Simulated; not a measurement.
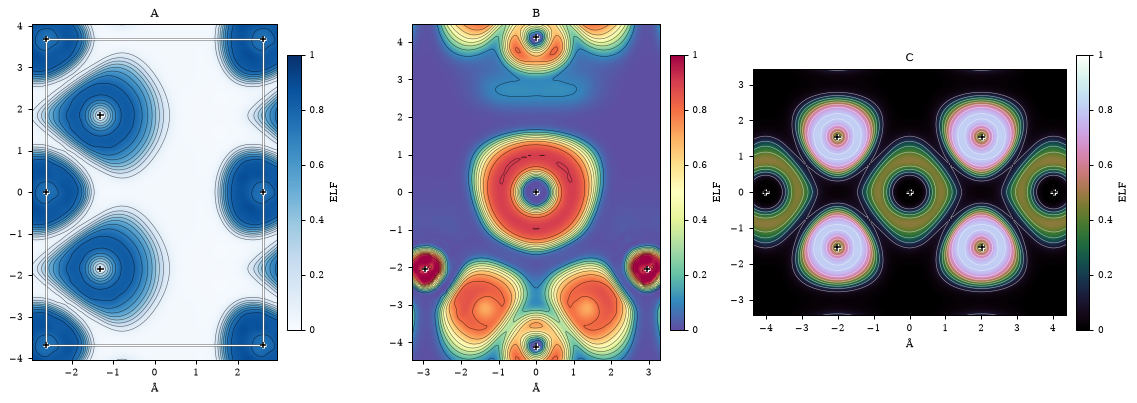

The ELF of 3 systems, each on a plane through atoms (crosses mark nuclei in the plane).

All numbers below come from DFT, HSE06, plane waves, PAW.

System 1: CsLiWO$_{4}$, the (010) plane of the conventional cell. Space group I-4; a structure from a database of computed crystals, not necessarily the ambient phase; started from the database structure prototype, which need not be the ambient phase; not relaxed (largest force 0.4 eV/Å).

```cif
data_structure
_symmetry_space_group_name_H-M 'P 1'
_symmetry_Int_Tables_number 1
_cell_length_a 5.9210
_cell_length_b 5.9210
_cell_length_c 8.2339
_cell_angle_alpha 90.000
_cell_angle_beta 90.000
_cell_angle_gamma 90.000
_cell_volume 288.66
loop_
_atom_site_label
_atom_site_type_symbol
_atom_site_fract_x
_atom_site_fract_y
_atom_site_fract_z
_atom_site_occupancy
Cs1 Cs 0.00000 0.00000 0.00000 1
Cs2 Cs 0.50000 0.50000 0.50000 1
Li1 Li 0.00000 0.50000 0.25000 1
Li2 Li 0.50000 0.00000 0.75000 1
W1 W 0.00000 0.00000 0.50000 1
W2 W 0.50000 0.50000 0.00000 1
O1 O 0.06492 0.23647 0.37546 1
O2 O 0.56492 0.73647 0.87546 1
O3 O 0.43508 0.26353 0.87546 1
O4 O 0.93508 0.76353 0.37546 1
O5 O 0.73647 0.43508 0.12454 1
O6 O 0.23647 0.93508 0.62454 1
O7 O 0.26353 0.56492 0.12454 1
O8 O 0.76353 0.06492 0.62454 1
```

System 2: CaO, the (110) plane of the conventional cell. Space group F-43m; started from the zincblende prototype, which need not be the ambient phase.

System 3: PbF$_{2}$, the (010) plane of the conventional cell. Space group I4/mmm; started from the fluorite prototype, which need not be the ambient phase; changed on purpose from its base cell (epitaxial xy strain -4.0%); computed pressure about 4 GPa in this cell.

Q: Match each panel to its system.

A: Panel A is system 2, CaO: the plane holds Ca and O. Ca–O (2.26 Å): the ELF peaks at about 0.85 in the valence shell of O, 0.6 Å from its nucleus, and drops to about 0.10 between the two atoms (a closed-shell, largely ionic contact). Panel B is system 1, CsLiWO$_{4}$: the plane holds Cs, Li and W. Panel C is system 3, PbF$_{2}$: the plane holds Pb and F. Pb–F (2.53 Å): the ELF is about 0.10 at the midpoint; no localised pair shows between them.

Wall time of the runs: HSE06 relaxation (2 atoms), 26 s on 2 threads; HSE06 single point (2 runs, 3 to 7 atoms), 51 s to 1.9 min each on 4 threads. They ran on Arm Neoverse V1 or Arm Neoverse V2. Launch command of the longest: `dft run input.yaml --threads 4 --pin off --max-ram 5529MiB --backend cpu --events-out ev --progress --plain --runs-dir out`. This isn't a like-for-like benchmark. The hosts were shared, so the times are rough. The program was a development build.
